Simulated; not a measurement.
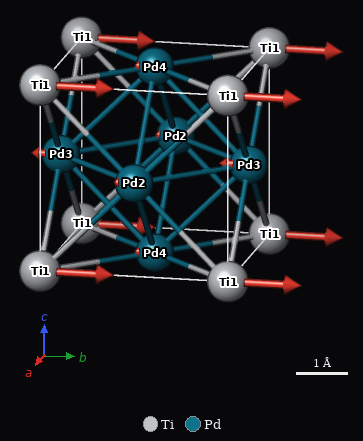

Lattice vibrations of crystalline TiPd3 at 0.98 times its rest volume, space group Pm-3m (No. 221), at the zone centre. The optical levels lie at 152 (×3), 169 (×3), 236 (×3) cm⁻¹. One mode is drawn. The red arrows are the displacements of the atoms (eigenvector over the root of the mass), of arbitrary overall length and sign. A ball-and-stick model of the cell of the calculation, seen slightly off an axis.

Level of theory: DFT LDA, scalar-relativistic, plane waves, PAW. Settings: plane-wave cutoff 420 eV; k-point mesh 12 × 12 × 12; occupations fermi dirac; smearing width 0.15 eV; no spin polarisation.

The frequencies depend somewhat on the k-mesh and the smearing.

Which of these frequencies is the drawn mode's?

Answer. The level at 169 cm⁻¹. This is the T₁u mode (triply degenerate; one member of the set is drawn), optical level 2 of 3, counted from below, infrared-active by symmetry. All motion is along b; the kinetic energy is shared as Ti 84 %, Pd 16 %. In this calculation the crystal has no gap, so free carriers would screen its infrared response.

Run time: the LDA phonon run behind this took 6 min of wall time on one thread of Arm Neoverse V2, with a peak memory of 2.2 GiB. Command: `dft run input.yaml --threads 1 --pin off --max-ram 3072MiB --backend cpu --events-out ev --progress --plain --runs-dir out`. The host was shared with other jobs. The program was a development build.
